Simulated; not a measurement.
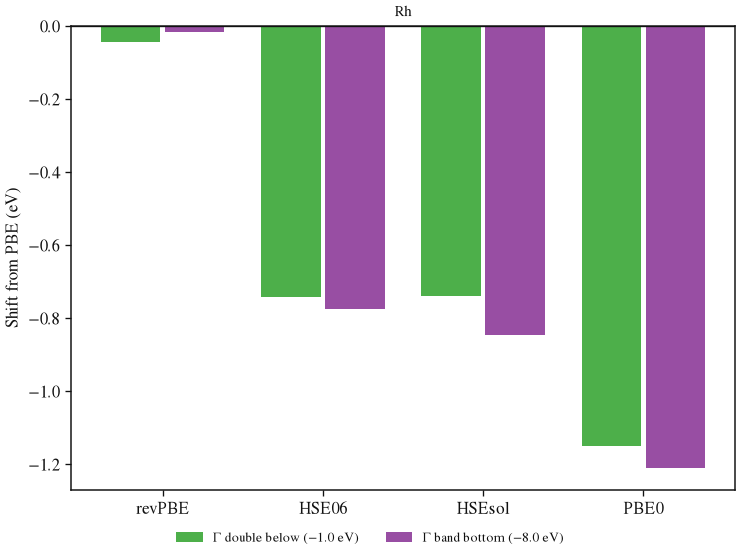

Levels near the Fermi level of fcc Rh, space group Fm-3m, 1 atom in the primitive cell (cubic a = 3.796 Å), a metal, by five methods on one cell, as shifts from PBE. Each level is counted from the Fermi level of its run and named by k point, degeneracy (spin aside) and side; the legend gives its PBE energy; the band bottom is the lowest valence level above the core-like shells.

Question: Which method departs most from PBE, and how?

Answer: PBE0: it moves Γ double below by −1.15 eV and Γ band bottom by −1.21 eV. Exact exchange pushes filled levels down from the Fermi level and so widens the occupied bands.

Question: How does the occupied bandwidth compare?

Answer: The Fermi level lies 7.97 eV (PBE), 7.99 eV (revPBE), 8.75 eV (HSE06), 8.82 eV (HSEsol) and 9.18 eV (PBE0) above the band bottom.

```
method  Γ double below (eV)  Γ band bottom (eV)
   PBE                −0.98               −7.97
revPBE                −1.03               −7.99
 HSE06                −1.73               −8.75
HSEsol                −1.72               −8.82
  PBE0                −2.13               −9.18
```

Settings. PBE: PBE with D4 dispersion, built-in PAW, 12×12×12 k mesh, 420 eV cutoff, tetrahedron occupations. revPBE: built-in PAW, 12×12×12 k mesh, 420 eV cutoff, Fermi-Dirac smearing of 0.05 eV. HSE06: built-in PAW, 7×7×7 k mesh in the self-consistent step, 420 eV cutoff, Fermi-Dirac smearing of 0.05 eV. HSEsol: built-in PAW, 7×7×7 k mesh, 420 eV cutoff, Fermi-Dirac smearing of 0.05 eV. PBE0: built-in PAW, 7×7×7 k mesh in the self-consistent step, 420 eV cutoff, Fermi-Dirac smearing of 0.05 eV. No run carries moments or holds spin-orbit coupling.

revPBE, HSE06, HSEsol and PBE0: the PAW data sets were made with another functional. HSE06, HSEsol and PBE0: the k mesh is coarse, so the values aren't converged, least of all with exact exchange. PBE0: unscreened exact exchange wrongly thins out the states at the Fermi level of a metal. The meshes or smearings differ, which moves the Fermi levels by some hundredths of an eV or more.

Run times: 5 timed runs behind this took 1.2 to 90 s of wall time each (median 14 s), on 2 threads of Arm Neoverse N1 or Arm Neoverse V1. Of these: revPBE band structure, 1.2 s; PBE+D4 single point, 1.4 s; HSEsol band structure, 90 s. Launch command of the longest: `dft run input.yaml --threads 2 --pin off --max-ram 5632MiB --backend cpu --events-out ev --progress --plain --runs-dir out`. Each time covers all that its run computed. The hosts were shared, and the program was a development build.
